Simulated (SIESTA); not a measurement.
# A series of single points on SnO2

System: SnO2 (P4₂/mnm, 6 atoms in the cell).
Method: Kohn-Sham DFT of a periodic cell, PBEsol, PseudoDojo 0.4 standard, converted to PSML, no spin polarisation (SIESTA 5.4.2).

The 7 runs differ only in the geometry, by an even scaling of the cell at fixed fractional positions. The structure derives from an entry of the Crystallography Open Database.

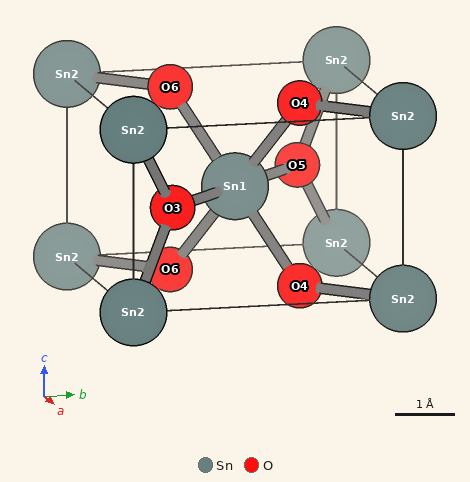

Figure 1. The structure of run 4 (ball-and-stick view of the cell of the calculation, seen slightly off an axis; atoms are numbered from 1 in the order of the input).

### Input of run 4
```
SystemName                      Cassiterite
SystemLabel                     SnO2
NumberOfSpecies                 2
NumberOfAtoms                   6
%block ChemicalSpeciesLabel
  1  50 Sn
  2   8 O
%endblock ChemicalSpeciesLabel

LatticeConstant                 1.0 Ang
%block LatticeVectors
     4.7380000000     0.0000000000     0.0000000000
     0.0000000000     4.7380000000     0.0000000000
     0.0000000000     0.0000000000     3.1865000000
%endblock LatticeVectors
AtomicCoordinatesFormat         Fractional
%block AtomicCoordinatesAndAtomicSpecies
     0.5000000000     0.5000000000     0.5000000000  1  Sn
     0.0000000000     0.0000000000     0.0000000000  1  Sn
     0.8071000000     0.1929000000     0.5000000000  2  O
     0.6929000000     0.6929000000     0.0000000000  2  O
     0.1929000000     0.8071000000     0.5000000000  2  O
     0.3071000000     0.3071000000     0.0000000000  2  O
%endblock AtomicCoordinatesAndAtomicSpecies

%block kgrid.MonkhorstPack
    4   0   0  0.0
    0   4   0  0.0
    0   0   6  0.0
%endblock kgrid.MonkhorstPack
XC.Functional                   GGA
XC.Authors                      PBEsol
PAO.BasisSize                   DZP
PAO.EnergyShift                 0.002 Ry
Mesh.Cutoff                     800 Ry
OccupationFunction              FD
ElectronicTemperature           0.05 eV
MaxSCFIterations                120
SCF.MustConverge                false
SCF.Mixer.Method                Pulay
SCF.Mixer.Weight                0.25
SCF.Mixer.History               8
SCF.DM.Tolerance                5.0e-05
SCF.H.Tolerance                 1.0e-03 eV
WriteForces                     true
Charge.Mulliken                 end
```

Command:
```bash
siesta < SnO2.fdf > SnO2.out 2>&1
```

Run 5 differs from it as follows:
```diff
-     4.7380000000     0.0000000000     0.0000000000
-     0.0000000000     4.7380000000     0.0000000000
-     0.0000000000     0.0000000000     3.1865000000
+     4.7693783979     0.0000000000     0.0000000000
+     0.0000000000     4.7693783979     0.0000000000
+     0.0000000000     0.0000000000     3.2076032640
```

### Results, with one run withheld

| run | volume per atom (Å³) | free energy per atom, from the lowest run given (meV) | pressure (GPa) | gap on the mesh (eV) |
| --- | --- | --- | --- | --- |
| 1 | 11.207 | 117.14 | 29.61 | 1.61 |
| 2 | 11.445 | 77.95 | 23.20 | 1.35 |
| 3 | 11.684 | 47.72 | 17.53 | 1.10 |
| 4 | 11.922 | 25.60 | 12.29 | 0.86 |
| 5 | 12.161 | ? | ? | ? |
| 6 | 12.399 | 2.51 | 3.59 | 0.42 |
| 7 | 12.637 | 0.00 | −0.12 | 0.22 |

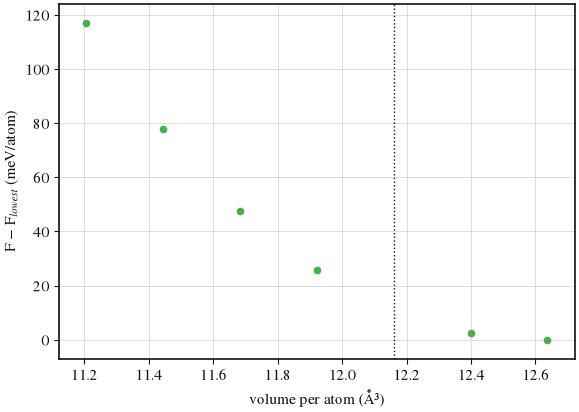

Figure 2. Free energy per atom of the runs given; the dotted line marks run 5.

Fit the runs given and predict run 5.

A cubic polynomial in V^(−2/3) (the Birch–Murnaghan form), fitted to the 6 runs given, misses them by at most 0.04 meV per atom. With x = V^(−2/3) − 0.19223 Å⁻², it reads F = 30.229 + 7799.9 x + 5.1087e+05 x² + 9.8201e+05 x³ (meV per atom). At run 5 it gives 10.78 meV per atom, and the run itself gives 10.84. The slope of the fit gives a pressure −dF/dV of 7.69 GPa there, and the run prints 7.68 GPa. The fit has its minimum at 12.627 Å³ per atom, where V d²F/dV² gives 187 GPa. Cell shape and fractional positions are held, so this is the stiffness under even scaling; the relaxed bulk modulus wasn't computed. The gap on the mesh goes, without turning, from 1.61 eV in run 1 to 0.22 eV in run 7; run 5 has 0.63 eV. These are gaps of this functional on this mesh, which can miss the band edges; they aren't the measured gap.

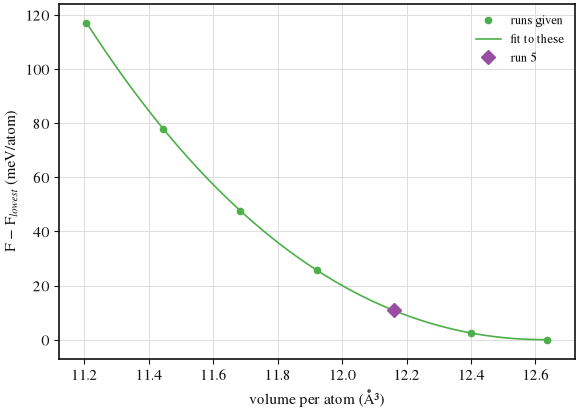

Figure 3. The fit and the withheld run.

### Some lines of the output (run 5)
```
[...]
outcell: Cell volume (Ang**3)        :     72.9633
stepf: Fermi-Dirac step function
siesta: Etot    =     -6063.639936
siesta: FreeEng =     -6063.639936
        iscf     Eharris(eV)        E_KS(eV)     FreeEng(eV)     dDmax    Ef(eV) dHmax(eV)
siesta: E_KS(eV) =            -6072.3613
siesta: E_KS - E_eggbox =     -6072.3613
siesta: Etot    =     -6072.361348
siesta: FreeEng =     -6072.361376
siesta:         Fermi =      -6.935080
siesta: Cell volume =         72.963256 Ang**3
    Orbital volume contribution        =           4.555236 eV
```

Notes: Points of doubt noted for this run: mulliken charges mean little with such far-reaching orbitals. With a small basis of atomic orbitals these values can differ much from converged plane-wave results.

Cost: 7 timed runs behind this (PBEsol single point; inputs of 6 atoms) needed 2.5 to 3.1 min of wall time each (median 2.9 min), on one thread of Arm Neoverse V1. The hosts were shared with other jobs.
